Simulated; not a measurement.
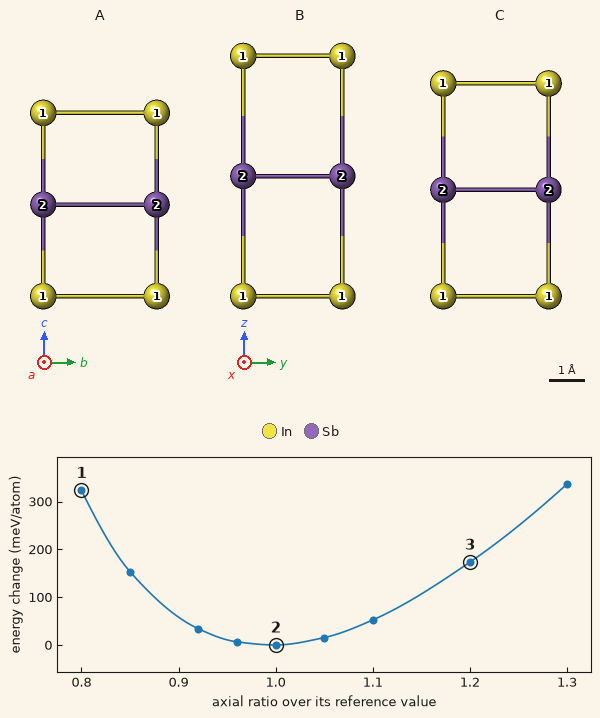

A scan of crystalline InSb (P4/mmm): the ratio of the cell's length along z to its lengths across, counted as 1 for the reference, is changed at fixed volume (a c/a path), with the atoms kept at their fractional coordinates. x, y and z are the Cartesian axes of the input. The frames are shuffled; the numbered points of the plot belong to them. A ball-and-stick model of the cell of the calculation, seen along the a axis.

These are results of DFT PBE, scalar-relativistic, plane waves, PAW, not measurements. (plane-wave cutoff 420 eV; k-point mesh 18 × 18 × 10; occupations gaussian; smearing width 0.15 eV; no spin polarisation). Energies (free energies at the smearing named) are counted from the cell as listed in its source, which wasn't relaxed.

### Which frame belongs to which numbered point?

Point 1 is frame A (the relative ratio 0.80, 323 meV/atom); 2 is frame C (the relative ratio 1.00, 0 meV/atom); 3 is frame B (the relative ratio 1.20, 173 meV/atom). The lowest computed point lies at the relative ratio 1.00 (0 meV/atom). At the ends of the scan the energy is 323 meV/atom (0.80) and 336 meV/atom (1.30). The distortion keeps the space group P4/mmm. At the relative ratio 1.30 the cell of the drawing goes a 3.077 → 2.819 Å, b 3.077 → 2.819 Å, c 6.215 → 7.403 Å.

Timing: 9 of the runs behind this (PBE single point; inputs of 2 atoms) needed 34 to 50 s of wall time each (median 38 s), on one thread of AMD EPYC (Zen 3). Launch command: `dft run input.yaml --threads 1 --pin off --max-ram 2560MiB --backend cpu --events-out ev --progress --plain --runs-dir out`. The hosts were shared with other jobs. The program was a development build.
